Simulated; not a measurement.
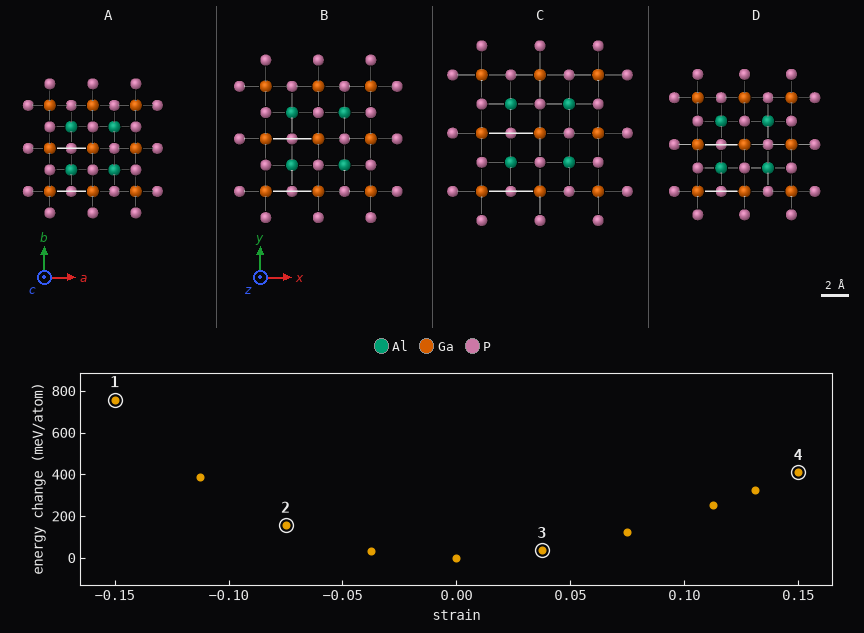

Energy scan for crystalline AlGaP2 (P-4m2), in which the cell is strained equally along x and y, with the atoms kept at their fractional coordinates. x, y and z are the Cartesian axes of the input. The frames are shuffled; the numbered points of the plot belong to them. A ball-and-stick model of the cell of the calculation, repeated 2 × 2 × 1 with one cell outlined, seen along the c axis.

Method: DFT PBEsol, scalar-relativistic, plane waves, PAW. (plane-wave cutoff 420 eV; k-point mesh 8 × 8 × 6; occupations gaussian; smearing width 0.05 eV; no spin polarisation). Energies (free energies at the smearing named) are counted from the cell as listed in its source, which wasn't relaxed.

Match the frames to the points.

Answer. Point 1 is frame A (the strain −0.15, 758 meV/atom); 2 is frame D (the strain −0.075, 156 meV/atom); 3 is frame B (the strain 0.0375, 35 meV/atom); 4 is frame C (the strain 0.15, 409 meV/atom). The lowest computed point lies at the strain 0.00 (0 meV/atom). The end points stand at 758 meV/atom (−0.15) and 409 meV/atom (0.15). The distortion keeps the space group P-4m2. At the strain −0.15 the cell of the drawing goes a 3.865 → 3.286 Å, b 3.865 → 3.286 Å. The band gap on the mesh, 1.49 eV in the reference, closes at −0.15.

Time and hardware: 10 of the runs behind this (PBEsol single point; inputs of 4 atoms) needed 5.8 to 9.7 s of wall time each (median 8.2 s), on 1 to 2 threads of Intel Xeon Platinum 8259CL (Skylake/Cascade Lake), where recorded. Some hosts were shared, and the program was a development build.
